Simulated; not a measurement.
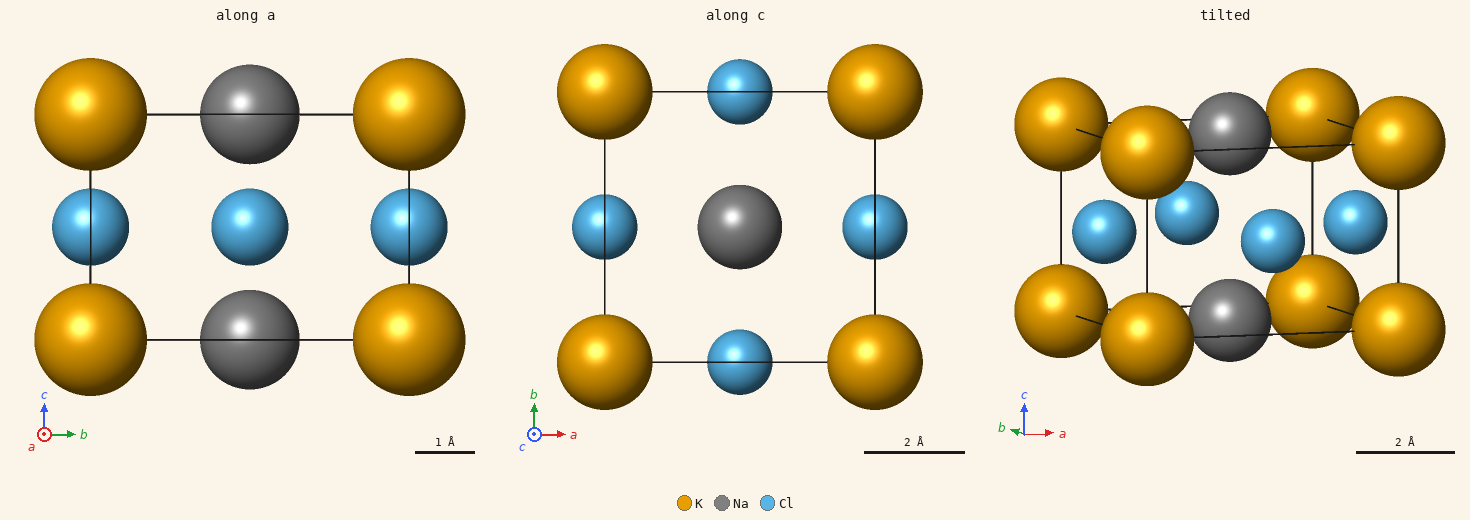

The figure gives a spheres-only picture of the atoms, viewed along the a axis, along the c axis and slightly off an axis. One conventional unit cell is framed, with atoms on its boundary repeated.

The lattice constants are a = 5.42 Å, b = 5.42 Å, c = 3.83 Å, α = 90.00°, β = 90.00°, γ = 90.00°.

### Which compound is drawn?

KNaCl2. The cell holds 1 K, 1 Na, 2 Cl, counting shared atoms by their share.

### What space-group symmetry does the structure have?

P4/mmm (No. 123), with K on 1a, Na on 1c and Cl on 2e.

The initial geometry was a structure listed in the Materials Project, with elements exchanged, so it need not be a known form of the compound. The cell was then strained or its atoms displaced on purpose. The program was used for an electronic-structure calculation on it.

The PBEsol single point behind this (4 atoms in its input) took 1.6 s of wall time on one thread (processor not recorded). The program was a development build.
